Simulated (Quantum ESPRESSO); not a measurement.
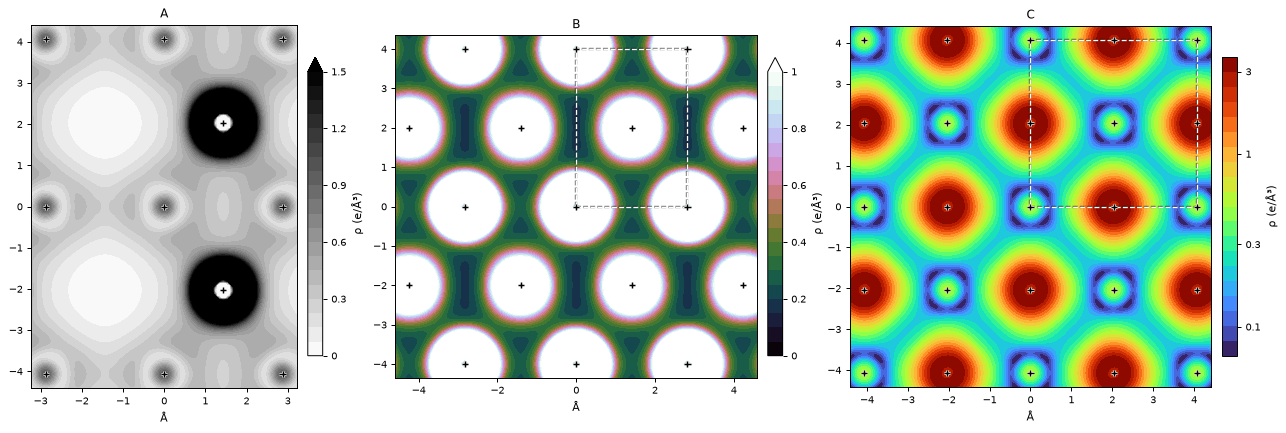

The valence charge density (pseudo) of 3 systems, each on a plane through atoms (crosses mark nuclei in the plane).

Computed with Quantum ESPRESSO 7.5, Kohn-Sham DFT of a periodic cell, PBE, SSSP 1.3 efficiency PBE.

System 1: HfN, the (011̄) plane of the conventional cell. Space group Pm-3m; a generated structure, not necessarily the stable one.

```
CELL_PARAMETERS angstrom
2.82503 0.00000 0.00000
0.00000 2.82503 0.00000
0.00000 0.00000 2.82503
ATOMIC_POSITIONS crystal
Hf 0.50000 0.50000 0.50000
N 0.00000 0.00000 0.00000
```

System 2: AlN, the (010) plane of the conventional cell. Space group Fm-3m; a cell that goes back to a database of computed crystals (as listed there, or changed since), not necessarily the ambient phase.

```xyz
8
Lattice="4.0690 0.0000 0.0000 0.0000 4.0690 0.0000 0.0000 0.0000 4.0690" Properties=species:S:1:pos:R:3 pbc="T T T"
Al    2.0345    0.0000    0.0000
Al    0.0000    2.0345    0.0000
Al    0.0000    0.0000    2.0345
Al    2.0345    2.0345    2.0345
N     0.0000    0.0000    0.0000
N     2.0345    2.0345    0.0000
N     2.0345    0.0000    2.0345
N     0.0000    2.0345    2.0345
```

System 3: Si₂W, the (101) plane of the conventional cell. Space group Fm-3m; a cell that goes back to a database of computed crystals (as listed there, or changed since), not necessarily the ambient phase; a generated structure, not necessarily the stable one; computed pressure about 12 GPa in this cell.

```xyz
12
Lattice="5.7484 0.0000 0.0000 0.0000 5.7484 0.0000 0.0000 0.0000 5.7484" Properties=species:S:1:pos:R:3 pbc="T T T"
Si    1.4371    1.4371    1.4371
Si    4.3113    4.3113    1.4371
Si    4.3113    1.4371    4.3113
Si    1.4371    4.3113    4.3113
Si    4.3113    1.4371    1.4371
Si    1.4371    4.3113    1.4371
Si    1.4371    1.4371    4.3113
Si    4.3113    4.3113    4.3113
W     0.0000    0.0000    0.0000
W     2.8742    2.8742    0.0000
W     2.8742    0.0000    2.8742
W     0.0000    2.8742    2.8742
```

Question: Which map belongs to which system?

Answer: Panel A is system 3, Si₂W: the plane holds Si and W. Si–W (2.49 Å): ρ is about 0.51 e/Å³ halfway. Panel B is system 1, HfN: the plane holds Hf and N. Hf–N (2.45 Å): ρ is about 0.33 e/Å³ halfway. Panel C is system 2, AlN: the plane holds Al and N. Al–N (2.03 Å): the density is about 0.51 e/Å³ at the midpoint.

Wall time of the runs: PBE band structure (2 atoms), 19 s; PBE single point (2 runs, 2 to 3 atoms), 17 to 39 s each. They ran on one thread of Arm Neoverse V1 or Arm Neoverse V2. The times give a sense of scale, and aren't a controlled comparison. The hosts were shared, so the times are rough.
